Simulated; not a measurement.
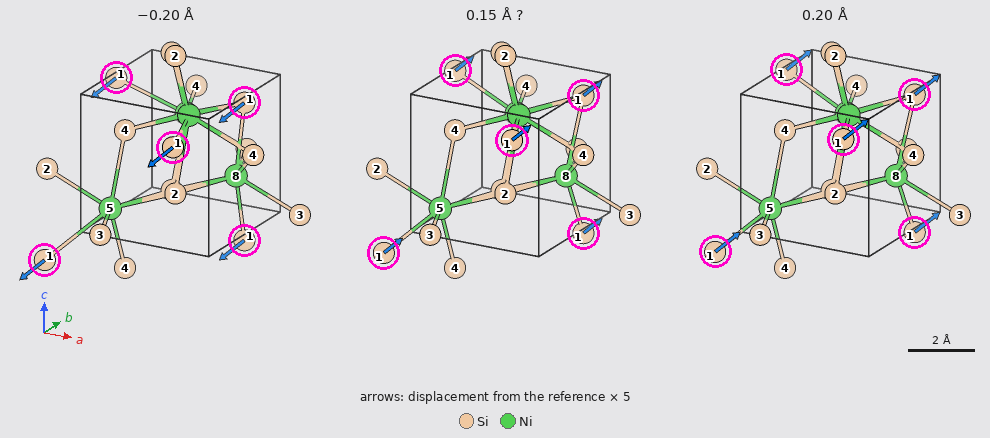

A scan of crystalline SiNi (P2_13): a Si atom (one in each cell of 8 atoms) is moved towards the nearest copy of atom 5 (Ni) at 2.341 Å, all else fixed. A ball-and-stick model of the cell of the calculation, seen from a free direction. The ringed atoms are those of the scanned coordinate. Blue arrows: displacements from the reference.

These are results of DFT PBEsol, scalar-relativistic, plane waves, PAW, not measurements. Set-up: plane-wave cutoff 420 eV; k-point mesh 10 × 10 × 10; occupations gaussian; smearing width 0.15 eV; no spin polarisation. Energies (free energies at the smearing named) are counted from the relaxed crystal.

```json
{"displacement (Å)": "−0.200", "energy change (meV/cell)": "238.0"}
{"displacement (Å)": "−0.150", "energy change (meV/cell)": "133.9"}
{"displacement (Å)": "−0.100", "energy change (meV/cell)": "59.6"}
{"displacement (Å)": "−0.050", "energy change (meV/cell)": "15.0"}
{"displacement (Å)": "0.000", "energy change (meV/cell)": "0.0"}
{"displacement (Å)": "0.050", "energy change (meV/cell)": "15.3"}
{"displacement (Å)": "0.100", "energy change (meV/cell)": "61.9"}
{"displacement (Å)": "0.150", "energy change (meV/cell)": "?"}
{"displacement (Å)": "0.175", "energy change (meV/cell)": "194.7"}
{"displacement (Å)": "0.200", "energy change (meV/cell)": "256.9"}
```

Question: Fill in the missing row.

Answer: A straight line between the two neighbours gives 150.4 meV/cell. A cubic through the four nearest rows (0.050, 0.100, 0.175, 0.200) gives, with Lagrange weights, (−0.0667)(15.3) + (0.3333)(61.9) + (1.0667)(194.7) + (−0.3333)(256.9) = 141.7 meV/cell. The calculation gives 141.7 meV/cell, so the cubic is right to the digits shown and the straight line 8.7 meV/cell too high, as the curve bends upwards here.

The whole profile:

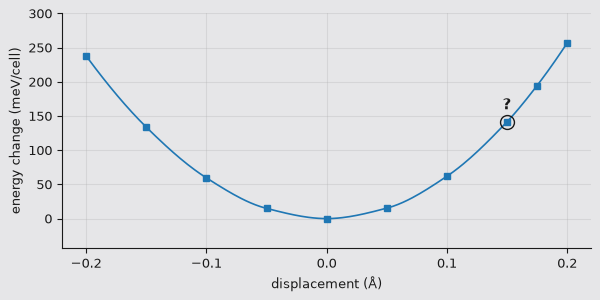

Limits of the set-up: an element that often carries a moment was run without spin polarisation.

Cost: 10 of the runs behind this (PBEsol single point; inputs of 8 atoms) needed 14 to 42 s of wall time each (median 32 s), on 2 threads of Intel Xeon Platinum 8259CL (Skylake/Cascade Lake) or virtual AMD Turin (Zen 5). Launch command: `dft run input.yaml --threads 2 --pin off --max-ram 5120MiB --backend cpu --events-out ev --progress --plain --runs-dir out`. The hosts were shared, so the times are rough. The program was a development build.
